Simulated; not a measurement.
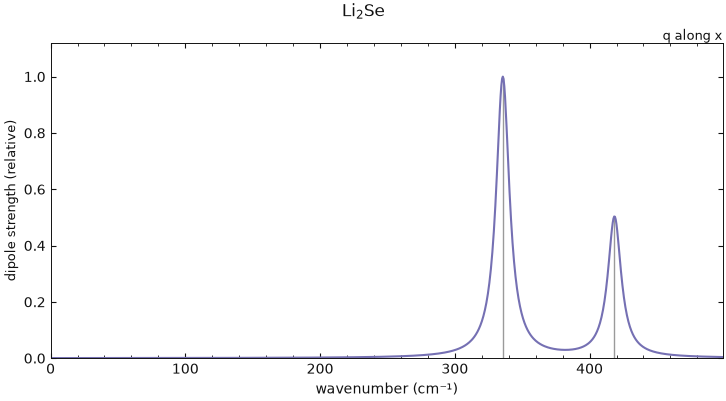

The picture above shows the polar optical modes, transverse and longitudinal, approaching the zone centre along x for Li₂Se, space group Fm-3m (No. 225). Lines are broadened by Lorentzians of 12 cm⁻¹ full width; the spectrum is scaled to its strongest line.

The given structure:
```yaml
crystal:
  lattice:
    - [0.00000, 2.88047, 2.88047]
    - [2.88047, 0.00000, 2.88047]
    - [2.88047, 2.88047, 0.00000]
  atoms:
    - { symbol: Li, position: [0.25000, 0.25000, 0.25000] }
    - { symbol: Li, position: [0.75000, 0.75000, 0.75000] }
    - { symbol: Se, position: [0.00000, 0.00000, 0.00000] }
```

Calculation: optical phonons of an insulator on the approach to the zone centre along x, y and z with the field of polar modes, imaginary frequencies are negative; plane waves with PAW datasets. Level: PBEsol, no spin polarisation.

| setting | value |
| --- | --- |
| wave cutoff | 420 eV |
| k mesh | 8×8×8 |
| occupations | fixed |
| pressure | 4 GPa |

Which of the stronger lines are transverse and which longitudinal?

The transverse (TO, twofold) lines lie at 335.6 and the longitudinal (LO) ones at 418.5 cm⁻¹, the same along x, y and z by the cubic symmetry.

The computed values:

```
at  frequency (cm⁻¹)  degeneracy  dipole strength ((D/Å)²/amu)
 x             335.6           2                          12.6
 x             394.6           3                             0
 x             418.5           1                           6.3
```

Run time: the PBEsol phonon run behind this took 99 s on one thread (processor not recorded). Command: `dft run input.yaml --threads 1 --pin off --max-ram 1228MiB --backend cpu --events-out ev --progress --plain --runs-dir out`. The program was a development build.
